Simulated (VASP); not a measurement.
## Al₂O₃: dielectric calculation (part 2 of 2)

Continued. System: Al₂O₃ (R-3c, 10 atoms in the cell). Method: Kohn-Sham DFT of a periodic cell, LDA, VASP PAW LDA potentials, recommended, no spin polarisation (VASP 6.6.1); cutoff 350 eV, 7×7×7 k-mesh, Gaussian smearing of 0.01 eV. The structure derives from an entry of the Crystallography Open Database. It belongs to a series of runs on one base structure; here: grid = ENCUT=350 k=7x7x7 EDIFF=1e-08 PREC=Accurate LREAL=False SIGMA=0.01. The settings are looser than a standard set-up, so the numbers are not reference values.

Geometry of the input (Å; fractional positions):
```
2.3803  1.3742  4.3319
-2.3803  1.3742  4.3319
0.0000  -2.7485  4.3319
Al 0.8522  0.8522  0.8522
Al 0.6478  0.6478  0.6478
Al 0.1478  0.1478  0.1478
Al 0.3522  0.3522  0.3522
O  0.0567  0.7500  0.4433
O  0.7500  0.4433  0.0567
O  0.4433  0.0567  0.7500
O  0.9433  0.2500  0.5567
O  0.2500  0.5567  0.9433
O  0.5567  0.9433  0.2500
```

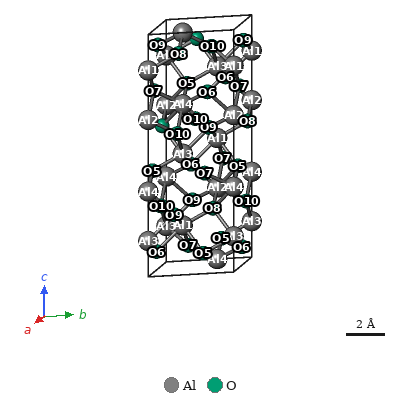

Figure 1. The structure (ball-and-stick view of the cell 3 times as large as that of the calculation, set on its symmetry axes, seen slightly off an axis; atoms are numbered from 1 in the order of the input).

**Parts of OUTCAR, continued**
```
 k-point     5 :       0.1429    0.1429   -0.0000
  band No.  band energies     occupation
      1     -13.0877      2.00000
      2     -10.8785      2.00000
      3     -10.6131      2.00000
      4     -10.5408      2.00000
      5     -10.2943      2.00000
      6     -10.1822      2.00000
      7      -0.9778      2.00000
      8      -0.4151      2.00000
      9       0.1266      2.00000
     10       0.6575      2.00000
     11       0.9041      2.00000
     12       1.2789      2.00000
     13       2.1080      2.00000
     14       2.8591      2.00000
     15       3.1136      2.00000
     16       3.7727      2.00000
     17       4.2427      2.00000
     18       4.4490      2.00000
     19       4.4837      2.00000
     20       5.1050      2.00000
     21       5.1419      2.00000
     22       5.3827      2.00000
     23       5.7045      2.00000
     24       5.7732      2.00000
     25      12.5490      0.00000
     26      15.1735      0.00000
     27      15.9825      0.00000
     28      16.7493      0.00000
     29      17.3387      0.00000
     30      17.4166      0.00000

 k-point     6 :       0.2857    0.1429    0.0000
  band No.  band energies     occupation
      1     -12.8504      2.00000
      2     -11.0468      2.00000
      3     -10.7021      2.00000
      4     -10.5565      2.00000
      5     -10.4443      2.00000
      6     -10.1744      2.00000
      7      -0.7233      2.00000
      8      -0.4196      2.00000
      9      -0.0518      2.00000
     10       0.7446      2.00000
     11       1.0896      2.00000
     12       1.5736      2.00000
     13       2.6777      2.00000
     14       3.0557      2.00000
     15       3.4127      2.00000
     16       3.6666      2.00000
     17       3.9856      2.00000
     18       4.0649      2.00000
     19       4.4482      2.00000
     20       4.6125      2.00000
     21       5.0768      2.00000
     22       5.1607      2.00000
     23       5.5822      2.00000
     24       5.7006      2.00000
     25      13.3474      0.00000
     26      15.7697      0.00000
     27      15.8254      0.00000
     28      16.2753      0.00000
     29      16.5983      0.00000
     30      17.2410      0.00000

 [... further k-points ...]

  FORCE on cell =-STRESS in cart. coord.  units (eV):
  Direction    XX          YY          ZZ          XY          YZ          ZX
  --------------------------------------------------------------------------------------
  -------------------------------------------------------------------------------------
  Total      -13.2623899    -13.2623899    -13.6291977      0.0000000      0.0000000      0.0000000
  in kB     -249.9318023   -249.9318023   -256.8443535      0.0000000      0.0000000      0.0000000
  external PRESSURE =    -252.2359860 kB  Pullay stress =       0.0000000 kB

 VOLUME and BASIS-vectors are now :
 -----------------------------------------------------------------------------
  energy-cutoff  :      350.00
  volume of cell :       85.02
      direct lattice vectors                 reciprocal lattice vectors
     2.380250000  1.374237978  4.331866667     0.210061968  0.121279334  0.076949121
    -2.380250000  1.374237978  4.331866667    -0.210061968  0.121279334  0.076949121
     0.000000000 -2.748475957  4.331866667     0.000000000 -0.242558668  0.076949121

 POSITION                                       TOTAL-FORCE (eV/Angst)
 -----------------------------------------------------------------------------------
      0.00000     -0.00000     11.07433         0.000000      0.000000     -0.028467
      0.00000     -0.00000      8.41907         0.000000     -0.000000      0.028467
      0.00000     -0.00000      1.92127         0.000000     -0.000000      0.028467
      0.00000     -0.00000      4.57653         0.000000      0.000000     -0.028467
     -1.65027     -0.10988      5.41483        -0.088702     -0.153637     -0.000000
      0.72998      1.48412      5.41483        -0.088702      0.153637     -0.000000
      0.92030     -1.37424      5.41483         0.177404      0.000000     -0.000000
      1.65027      0.10988      7.58077         0.088702      0.153637     -0.000000
     -0.72998     -1.48412      7.58077         0.088702     -0.153637     -0.000000
     -0.92030      1.37424      7.58077        -0.177404      0.000000     -0.000000
 -----------------------------------------------------------------------------------
    total drift:                                0.000000      0.000000     -0.000000

  FREE ENERGIE OF THE ION-ELECTRON SYSTEM (eV)
  ---------------------------------------------------
  free  energy   TOTEN  =       -83.3992693506 eV

  energy  without entropy=      -83.3992693506  energy(sigma->0) =      -83.39926935

 HEAD OF MICROSCOPIC STATIC DIELECTRIC TENSOR (INDEPENDENT PARTICLE, excluding Hartree and local field effects)
 ------------------------------------------------------
           3.358936    -0.000000     0.000000
           0.000000     3.358936    -0.000000
           0.000000    -0.000000     3.320500
 ------------------------------------------------------

 Free energy of the ion-electron system (eV)
  ---------------------------------------------------
  ---------------------------------------------------
  free energy    TOTEN  =        -0.55781613 eV

  energy without entropy =       -0.55781613

------------------------ aborting loop because EDIFF is reached ----------------------------------------

--------------------------------------- Ionic step        2  -------------------------------------------

------------------------ aborting loop because EDIFF is reached ----------------------------------------

--------------------------------------- Ionic step        3  -------------------------------------------

 Free energy of the ion-electron system (eV)
  ---------------------------------------------------
  ---------------------------------------------------
  free energy    TOTEN  =        -0.55016893 eV

  energy without entropy =       -0.55016893

------------------------ aborting loop because EDIFF is reached ----------------------------------------

 PIEZOELECTRIC TENSOR FIELD DIRECTION 3  (e Angst)
 -----------------------------------------------------------------------------
    -0.00020  0.00000  0.00000           ( -0.00001  0.00000  0.00000)
     0.00000 -0.00020  0.00000           (  0.00000 -0.00001  0.00000)
    -0.00000  0.00000  0.00012           (  0.00000  0.00000 -0.00004)

 PIEZOELECTRIC TENSOR FIELD DIRECTION 3  (C/m^2)
 -----------------------------------------------------------------------------
    -0.00004  0.00000  0.00000
     0.00000 -0.00004  0.00000
    -0.00000  0.00000  0.00002

 MACROSCOPIC STATIC DIELECTRIC TENSOR (including local field effects in DFT)
 ------------------------------------------------------
           3.235627    -0.000000     0.000000
           0.000000     3.235627    -0.000000
           0.000000    -0.000000     3.205891
 ------------------------------------------------------

 PIEZOELECTRIC TENSOR (including local field effects)  for field in x, y, z        (e  Angst)
          XX          YY          ZZ          XY          YZ          ZX
  --------------------------------------------------------------------------------
  x     0.00000     0.00000     0.00000     0.00000     0.00000     0.00000
  y     0.00000     0.00000     0.00000     0.00000     0.00000     0.00000
  z     0.00000     0.00000     0.00000     0.00000     0.00000     0.00000

 PIEZOELECTRIC TENSOR (including local field effects)  for field in x, y, z        (C/m^2)
          XX          YY          ZZ          XY          YZ          ZX
  --------------------------------------------------------------------------------
  x     0.00000     0.00000     0.00000     0.00000     0.00000     0.00000
  y     0.00000     0.00000     0.00000     0.00000     0.00000     0.00000
  z     0.00000     0.00000     0.00000     0.00000     0.00000     0.00000

 BORN EFFECTIVE CHARGES (including local field effects) (in |e|, cummulative output)
 ---------------------------------------------------------------------------------
 ion    1
    1     2.94011     0.03059    -0.00000
    2    -0.03059     2.94011    -0.00000
    3     0.00000    -0.00000     2.91174
 ion    2
    1     2.94011    -0.03059     0.00000
    2     0.03059     2.94011    -0.00000
    3     0.00000    -0.00000     2.91174
 ion    3
    1     2.94011     0.03059    -0.00000
    2    -0.03059     2.94011    -0.00000
    3     0.00000    -0.00000     2.91174
 ion    4
    1     2.94011    -0.03059     0.00000
    2     0.03059     2.94011    -0.00000
    3     0.00000    -0.00000     2.91174
 ion    5
    1    -1.91132    -0.08444     0.21906
    2    -0.08444    -2.00883    -0.12647
    3     0.30081    -0.17367    -1.94116
 ion    6
    1    -1.91132     0.08444    -0.21906
    2     0.08444    -2.00883    -0.12647
    3    -0.30081    -0.17367    -1.94116
 ion    7
    1    -2.05758     0.00000     0.00000
    2     0.00000    -1.86257     0.25295
    3     0.00000     0.34734    -1.94116
 ion    8
    1    -1.91132    -0.08444     0.21906
    2    -0.08444    -2.00883    -0.12647
    3     0.30081    -0.17367    -1.94116
 ion    9
    1    -1.91132     0.08444    -0.21906
    2     0.08444    -2.00883    -0.12647
    3    -0.30081    -0.17367    -1.94116
 ion   10
    1    -2.05758     0.00000     0.00000
    2     0.00000    -1.86257     0.25295
    3     0.00000     0.34734    -1.94116
```

**CONTCAR**
```
Al2O3
   1.00000000000000
     2.3802500000000002    1.3742379782000000    4.3318666666999999
    -2.3802500000000002    1.3742379782000000    4.3318666666999999
     0.0000000000000000   -2.7484759565000001    4.3318666666999999
  Al              O
     4     6
Direct
     0.8521599999999978    0.8521599999999978    0.8521599999999978
     0.6478400000000022    0.6478400000000022    0.6478400000000022
     0.1478400000000022    0.1478400000000022    0.1478400000000022
     0.3521599999999978    0.3521599999999978    0.3521599999999978
     0.0566800000000001    0.7500000000000000    0.4433199999999999
     0.7500000000000000    0.4433199999999999    0.0566800000000001
     0.4433199999999999    0.0566800000000001    0.7500000000000000
     0.9433199999999999    0.2500000000000000    0.5566800000000001
     0.2500000000000000    0.5566800000000001    0.9433199999999999
     0.5566800000000001    0.9433199999999999    0.2500000000000000

  0.00000000E+00  0.00000000E+00  0.00000000E+00
  0.00000000E+00  0.00000000E+00  0.00000000E+00
  0.00000000E+00  0.00000000E+00  0.00000000E+00
  0.00000000E+00  0.00000000E+00  0.00000000E+00
  0.00000000E+00  0.00000000E+00  0.00000000E+00
  0.00000000E+00  0.00000000E+00  0.00000000E+00
  0.00000000E+00  0.00000000E+00  0.00000000E+00
  0.00000000E+00  0.00000000E+00  0.00000000E+00
  0.00000000E+00  0.00000000E+00  0.00000000E+00
  0.00000000E+00  0.00000000E+00  0.00000000E+00
```

**Key numbers**

```json
{"quantity": "outcome", "value": "converged"}
{"quantity": "space group (tolerance 0.01 Å)", "value": "R-3c (167)"}
{"quantity": "electrons treated", "value": "48"}
{"quantity": "Fermi energy of the self-consistent step", "value": "5.870 eV"}
{"quantity": "gap on the k-point mesh", "value": "6.14 eV"}
{"quantity": "ε∞ (xx, yy, zz)", "value": "3.24, 3.24, 3.21"}
{"quantity": "hardware", "value": "1 thread of AMD EPYC (Zen 5), 450 GiB of memory available, shared host"}
```

Settings noted for this run: grid = ENCUT=350 k=7x7x7 EDIFF=1e-08 PREC=Accurate LREAL=False SIGMA=0.01. The settings depart from the standard set-up of this series, which can bear on the numbers.
